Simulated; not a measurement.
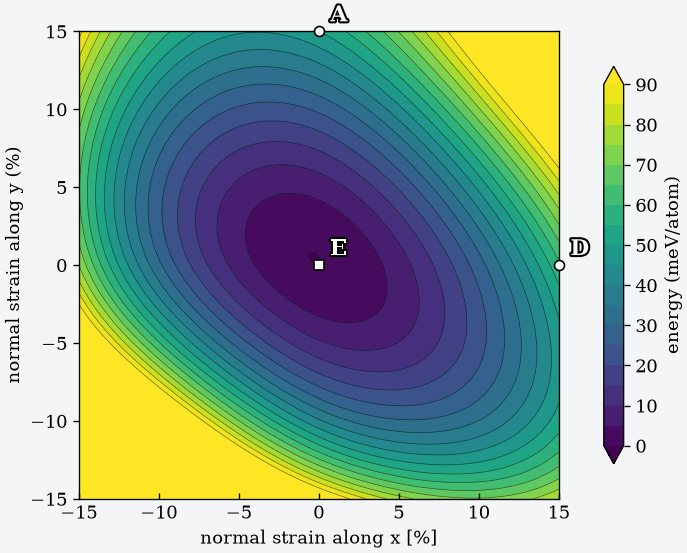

RbO (Immm, No. 71; 4 atoms in the cell). The energy is mapped over two homogeneous strains (x along [1 0 0], y along [0 1 0], z along [0 0 1] of the conventional cell). Coordinates scanned: (1) normal strain along x; (2) normal strain along y. Relaxed at each point: the atoms inside the fixed cell. Grid: 5 × 5 points. Energies: meV/atom, counted from the lowest grid point. Computed with DFT PBEsol, scalar-relativistic, plane waves, PAW. Settings: cutoff 520 eV, k-mesh 8×8×8, methfessel-paxton smearing 0.2 eV, no spin polarisation.

In the figure: filled contours, one colour for all values above the top of the scale, lettered points. Between grid points the surface is interpolated.

Rank the lettered points by energy, lowest first.

E (0 meV/atom), A (50 meV/atom), D (59 meV/atom).

Cost: the run behind this (4 atoms in its input) took 26 min on one thread of Arm Neoverse V1. The host was shared, so the time is rough. The program was a development build.
